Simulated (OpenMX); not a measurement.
**A series of single points on ZrSe₂**

System: ZrSe₂ (P-3m1, 3 atoms in the cell).
Method: Kohn-Sham DFT of a periodic cell, LDA, OpenMX 2013 LDA set, no spin polarisation (OpenMX 3.8.5).

The 7 runs differ only in the geometry, by an even scaling of the cell at fixed fractional positions. The structure derives from an entry of the Crystallography Open Database.

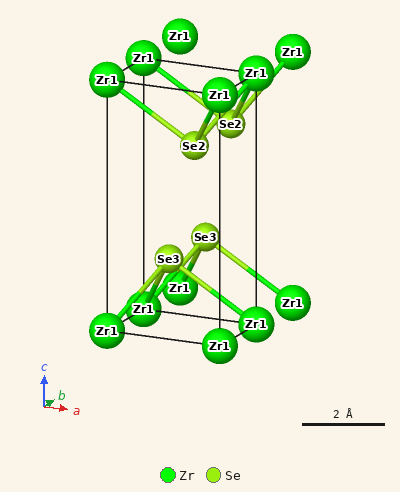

Figure 1. The structure of run 4 (ball-and-stick view of the cell of the calculation, repeated 1 × 2 × 1, seen slightly off an axis; atoms are numbered from 1 in the order of the input). An atom can appear more than once, as a periodic image.

## Input of run 4
```
System.CurrrentDirectory             ./
System.Name                          ZrSe2
DATA.PATH                            ./DFT_DATA13
level.of.stdout                      1
level.of.fileout                     0
Species.Number                       2
<Definition.of.Atomic.Species
  Zr  Zr7.0-s3p2d2           Zr_CA13
  Se  Se7.0-s3p2d2           Se_CA13
Definition.of.Atomic.Species>

Atoms.Number                         3
Atoms.SpeciesAndCoordinates.Unit     FRAC
<Atoms.SpeciesAndCoordinates
    1  Zr    0.0000000000    0.0000000000    0.0000000000   6.000  6.000
    2  Se    0.6666666667    0.3333333333    0.7500000000   3.000  3.000
    3  Se    0.3333333333    0.6666666667    0.2500000000   3.000  3.000
Atoms.SpeciesAndCoordinates>

Atoms.UnitVectors.Unit               Ang
<Atoms.UnitVectors
     3.7980000000    0.0000000000    0.0000000000
    -1.8990000000    3.2891644836    0.0000000000
     0.0000000000    0.0000000000    6.1920000000
Atoms.UnitVectors>

scf.XcType                           LDA
scf.SpinPolarization                 off
scf.ElectronicTemperature            580.226
scf.energycutoff                     400.0
scf.maxIter                          100
scf.EigenvalueSolver                 band
scf.Kgrid                            9 9 5
scf.Mixing.Type                      rmm-diisk
scf.Init.Mixing.Weight               0.05
scf.Min.Mixing.Weight                0.001
scf.Max.Mixing.Weight                0.3
scf.Mixing.History                   25
scf.Mixing.StartPulay                8
scf.criterion                        1.0e-8
scf.stress.tensor                    on
MD.Type                              nomd
Band.dispersion                      on
Band.Nkpath                          9
<Band.kpath
    9   0.000000  0.000000  0.000000    0.500000  0.000000  0.000000  G M
    5   0.500000  0.000000  0.000000    0.333333  0.333333  0.000000  M K
   10   0.333333  0.333333  0.000000    0.000000  0.000000  0.000000  K G
    5   0.000000  0.000000  0.000000    0.000000  0.000000  0.500000  G A
    9   0.000000  0.000000  0.500000    0.500000  0.000000  0.500000  A L
    5   0.500000  0.000000  0.500000    0.333333  0.333333  0.500000  L H
   10   0.333333  0.333333  0.500000    0.000000  0.000000  0.500000  H A
    5   0.500000  0.000000  0.500000    0.500000  0.000000  0.000000  L M
    5   0.333333  0.333333  0.000000    0.333333  0.333333  0.500000  K H
Band.kpath>
```

Command:
```bash
openmx ZrSe2.dat -nt 1 > ZrSe2.std
```

Run 2 has the same physical settings and fractional positions; its lattice vectors (Å) are:
```
   3.746669    0.000000    0.000000
  -1.873335    3.244711    0.000000
   0.000000    0.000000    6.108314
```

## Results, with one run withheld

| run | volume per atom (Å³) | free energy per atom, from the lowest run given (meV) | gap on the mesh (eV) |
| --- | --- | --- | --- |
| 1 | 24.237 | 8.52 | 0.11 |
| 2 | 24.753 | ? | ? |
| 3 | 25.268 | 0.00 | 0.18 |
| 4 | 25.784 | 4.01 | 0.21 |
| 5 | 26.300 | 12.81 | 0.24 |
| 6 | 26.815 | 25.98 | 0.26 |
| 7 | 27.331 | 43.07 | 0.29 |

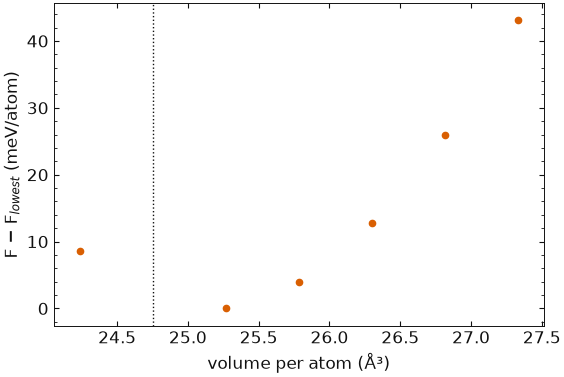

Figure 2. Free energy per atom of the runs given; the dotted line marks run 2.

Fit the runs given and predict run 2.

A cubic polynomial in V^(−2/3) (the Birch–Murnaghan form), fitted to the 6 runs given, misses them by at most 0.01 meV per atom. With x = V^(−2/3) − 0.11417 Å⁻², it reads F = 5.9143 − 5124.6 x + 1.0762e+06 x² − 3.168e+05 x³ (meV per atom). At run 2 it gives 1.31 meV per atom, and the run itself gives 1.33. The fit has its minimum at 25.131 Å³ per atom, where V d²F/dV² gives 82.7 GPa. Cell shape and fractional positions are held, so this is the stiffness under even scaling; the relaxed bulk modulus wasn't computed and can be far lower in a crystal of layers, chains or molecules like this one. The gap on the mesh goes, without turning, from 0.11 eV in run 1 to 0.29 eV in run 7; run 2 has 0.15 eV. These are gaps of this functional on this mesh, which can miss the band edges; they aren't the measured gap.

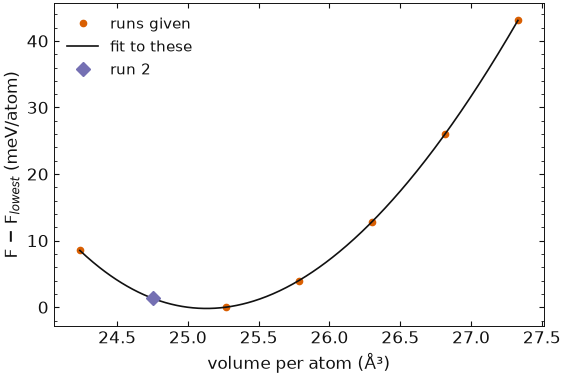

Figure 3. The fit and the withheld run.

## Some lines of the output (run 2)
```
[...]
  Cell_Volume =    501.117120518074 (Bohr^3)
        Total energy (Hartree) at MD = 1
   kloop=0
   kloop=1
   kloop=202
```

Notes: With a small basis of atomic orbitals these values can differ much from converged plane-wave results.

Wall time of the runs with 3 atoms in the input: LDA single point (6 runs), 76 to 88 s each; LDA band structure, 86 s. They ran on one thread of Arm Neoverse V2. This isn't a like-for-like benchmark. The hosts were shared with other jobs.
